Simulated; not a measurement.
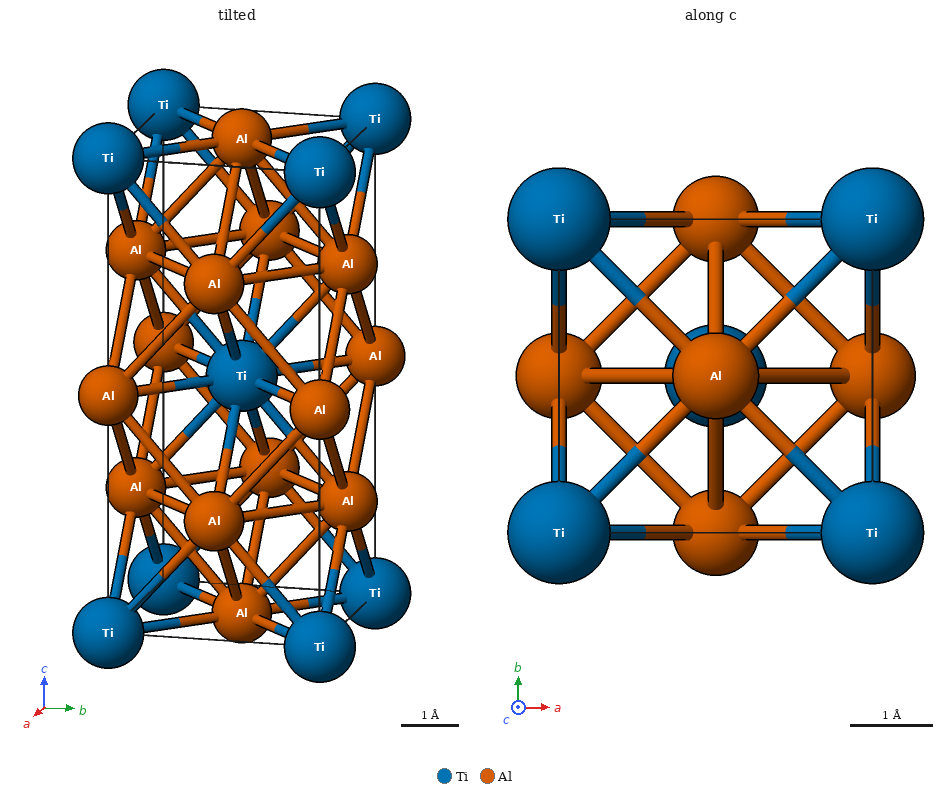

The figure gives a ball-and-stick picture of the atoms, viewed slightly off an axis and along the c axis. The outline marks the conventional unit cell. Cell: a = 3.85 Å, b = 3.85 Å, c = 8.62 Å, α = 90.00°, β = 90.00°, γ = 90.00°.

Starting structure: a structure listed in the Materials Project. Earlier steps of the study may have refined or changed the cell and positions. It was run through an electronic-structure code as a DFT input.

Q: What can be read from this drawing?

A: This is TiAl3. The lattice is body-centred tetragonal and the space group I4/mmm (No. 139). Counting shared atoms by their share gives 2 Ti, 6 Al, or 8 atoms. About every Ti there are twelve Al in a distorted cuboctahedral arrangement at about 2.7 to 2.9 Å. Al is surrounded by eight Al and four Ti in a distorted cuboctahedral arrangement (about 2.7 to 2.9 Å to Al, 2.7 to 2.9 Å to Ti). The bonds build a three-dimensional framework.

Setup: unnamed code, DFT PBE, scalar-relativistic, plane waves, PAW; a basis cut at 420 eV, k-points about 0.14 Å⁻¹ apart, Gaussian smearing of 0.1 eV, no spin polarisation.

Q: Does it come out as a metal, or with a gap?

A: No gap: in this calculation bands cross the Fermi level.

Q: Predict the Bader charges.

A: Ti +0.81 e; Al -0.27 e.

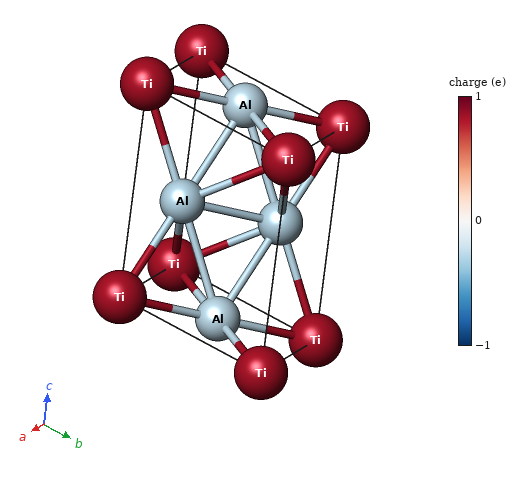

The atoms coloured by those charges. The run's cell of 4 atoms is drawn in a reduced setting, so axes and origin can differ from the first picture.

Q: Do the forces and the stress vanish for this geometry?

A: Yes. All forces vanish to within 0.01 eV/Å. The pressure is 0.0 GPa, close to zero.

Timing: a run of the PBE single point behind this (4 atoms in its input) took 96 s on one thread of Arm Neoverse V2. Command: `dft run input.yaml --threads 1 --pin off --max-ram 2560MiB --backend cpu --events-out ev --progress --plain --runs-dir out`. The host was shared, so the time is rough. The program was a development build.
